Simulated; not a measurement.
A series of calculations on BiBrO

**1. Relaxation**

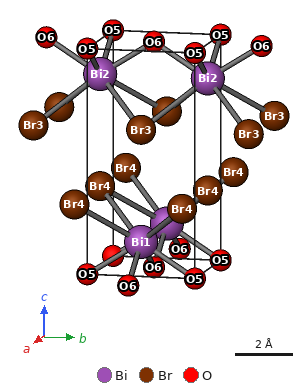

Starting structure of solid BiBrO (set up in P4/nmm). A ball-and-stick model of the cell of the calculation, seen slightly off an axis.

Case: the database's cell, atoms relaxed.

Computed with an electronic-structure code, DFT PBEsol, scalar-relativistic, plane waves, PAW.

Input
```yaml
crystal:
  lattice:
    - [3.92, 0.0, 0.0]
    - [0.0, 3.92, 0.0]
    - [0.0, 0.0, 8.11]
  atoms:
    - { symbol: Bi, position: [0.0, 0.5, 0.153] }
    - { symbol: Bi, position: [0.5, 0.0, 0.847] }
    - { symbol: Br, position: [0.0, 0.5, 0.65] }
    - { symbol: Br, position: [0.5, 0.0, 0.35] }
    - { symbol: O, position: [0.0, 0.0, 0.0] }
    - { symbol: O, position: [0.5, 0.5, 0.0] }
basis:
  ecutwfc: 420
kpoints:
  mp_grid: { grid: [8, 8, 4] }
hamiltonian:
  xc: pbesol
scf:
  occupations: { method: gaussian, width: 0.02 }
output:
  forces: true
  stress: true
  eigenvalues: true
relax:
  adjacent_minimum: "off"
  f_tol: 0.01
  max_steps: 40
```

Run as
```bash
dft run input.yaml --threads 1 --pin off --max-ram 2560MiB --backend cpu --events-out ev --progress --plain --runs-dir out
```

Question: What does the optimiser find from here?

Answer: Over 3 accepted moves (4 points after the start) the energy falls by 3.4 meV per atom. Largest force component: 0.28 eV/Å at the start, 0.0011 eV/Å at the end. 1 step only repeated the SCF at the same geometry. The largest moves, 0.065 Å, are those of Br3 and Br4. Br3 goes along +c. By element the largest moves are Br 0.065 Å, Bi 0.007 Å. O stays in place. The cell stays as it was. Near-neighbour distances that change, for instance: Bi1–Br4 3.199 → 3.164 Å. Bond angles that change, for instance: Bi1–Br4–Bi1 120.1° → 122.3°. The space group stays P4/nmm (No. 129). Cost: 56 s on 1 thread of Arm Neoverse V1 (shared host), peak memory 0.45 GiB.

History of the run:

```csv
step,"E − E(0), meV/atom","largest force component, eV/Å",note
0,0.00,0.2818,
1,-1.98,0.3503,
2,-3.35,0.0133,
3,-3.35,0.0132,"same geometry, SCF repeated"
4,-3.35,0.0011,
```

After the run, drawn alike:

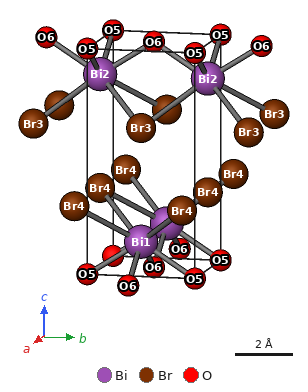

Limits of the set-up: without a dispersion correction the spacing of layers or molecules that only dispersion holds together is unreliable.

**2. Relaxation**

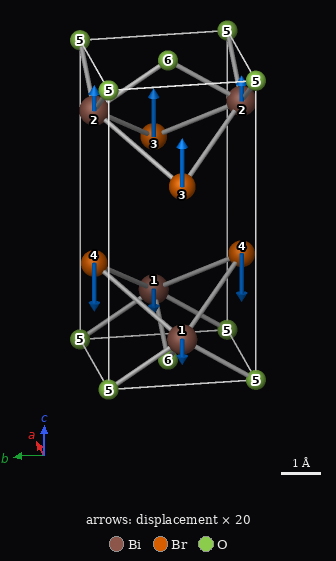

This is a relaxation of a crystal of BiBrO (set up in P4/nmm). The starting structure is drawn; blue arrows show the displacements (the part carried along by the change of the cell is left out), 20 times their true length.

The picture is a ball-and-stick view of the cell of the calculation, seen from a free direction.

Case: volume × 1.03, shape and atoms relaxed.

Theory: DFT PBEsol, scalar-relativistic, plane waves, PAW.

Input file:
```yaml
crystal:
  lattice:
    - [3.9447650831, 0.0, 0.0]
    - [0.0, 3.9447650831, 0.0]
    - [0.0, 0.0, 8.3658121951]
  atoms:
    - { symbol: Bi, position: [0.0, 0.5, 0.1513392058] }
    - { symbol: Bi, position: [0.5, 0.0, 0.8486607942] }
    - { symbol: Br, position: [0.0, 0.5, 0.662262865] }
    - { symbol: Br, position: [0.5, 0.0, 0.337737135] }
    - { symbol: O, position: [0.0, 0.0, 0.0] }
    - { symbol: O, position: [0.5, 0.5, 0.0] }
basis:
  ecutwfc: 420
kpoints:
  mp_grid: { grid: [8, 8, 4] }
hamiltonian:
  xc: pbesol
scf:
  occupations: { method: gaussian, width: 0.02 }
output:
  forces: true
  stress: true
  eigenvalues: true
relax:
  adjacent_minimum: "off"
  f_tol: 0.01
  max_steps: 30
  cell: { stress_tol: 0.1, fix: [volume] }
```

Run as
```bash
dft run input.yaml --threads 1 --pin off --max-ram 2560MiB --backend cpu --events-out ev --progress --plain --runs-dir out
```

Q: Describe the change and its energy.

A: The largest moves relative to the cell, 0.068 Å, are those of Br3 and Br4. Br4 goes along −c. Largest moves by element: Br 0.068 Å, Bi 0.036 Å. O stays in place. The drawn cell changes at constant volume: a = b 3.945 → 3.907 Å (−1.0 %), c 8.366 → 8.528 Å (+1.9 %). Some distances before and after: Bi1–Br4 3.196 → 3.172 Å, Bi1–O5 2.344 → 2.322 Å. The space group stays P4/nmm (No. 129). The energy falls by 4.3 meV per atom in 3 accepted moves (4 points after the start). Largest force component: 0.33 eV/Å at the start, 0.004 eV/Å at the end. Pressure: −2.42 GPa at the start and −0.38 GPa at the end. At 1 point the geometry stayed and the basis and grid were re-selected for the new cell (energy shift of 0.1 meV per atom at most each time). The run took 64 s on 1 thread of Arm Neoverse V1 (shared host), peak memory 0.46 GiB.

Limits of the set-up: without a dispersion correction the spacing of layers or molecules that only dispersion holds together is unreliable.

**3. A change**

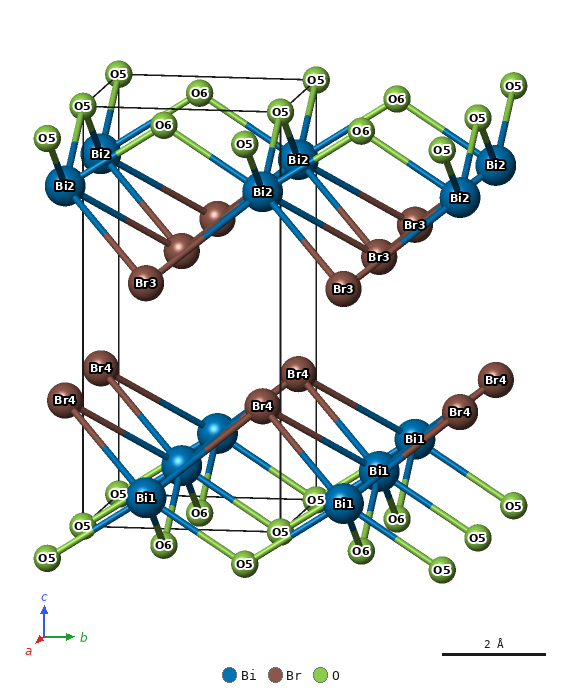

This is a crystal of BiBrO (set up in P4/nmm). A ball-and-stick model of the cell of the calculation, repeated 2 × 2 × 1 with one cell outlined, seen slightly off an axis.

Method: DFT PBEsol, scalar-relativistic, plane waves, PAW. Settings: plane-wave cutoff 420 eV; k-point mesh 8 × 8 × 4; occupations gaussian; smearing width 0.02 eV; no spin polarisation.

The variant: The volume is changed by +6.0 %. The cell's shape and the atoms are relaxed at that volume.

**Predict the response.**

Cell: a = b unchanged at 3.906 Å, c 8.284 → 8.783 Å (+6.0 %). Volume +6.0 %. The largest moves relative to the cell, 0.15 Å, are those of Br3 and Br4. Br4 goes along −c. By element the largest moves are Br 0.15 Å, Bi 0.07 Å. O stays in place. Some distances before and after: Bi–Br 3.164 → 3.175 Å. The space group stays P4/nmm (No. 129). Energy change: +2.0 meV per atom. Pressure: 0.0 GPa before, −0.5 GPa after.

Drawn alike, the variant:

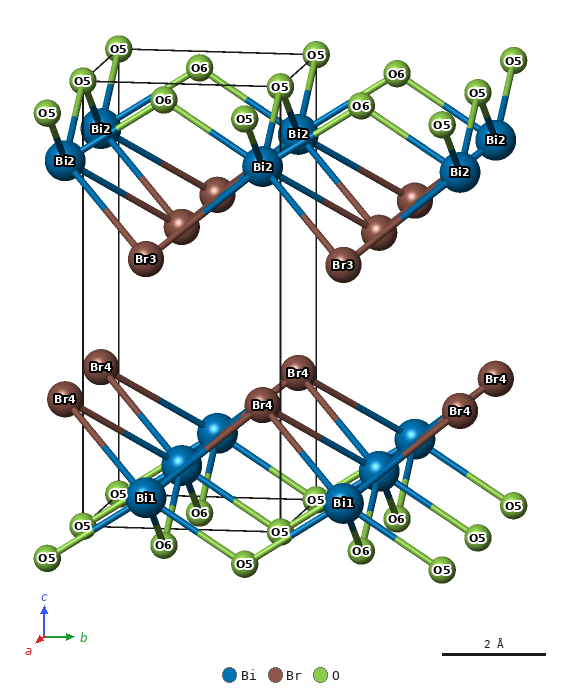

Limits of the set-up: without a dispersion correction the spacing of layers or molecules that only dispersion holds together is unreliable.
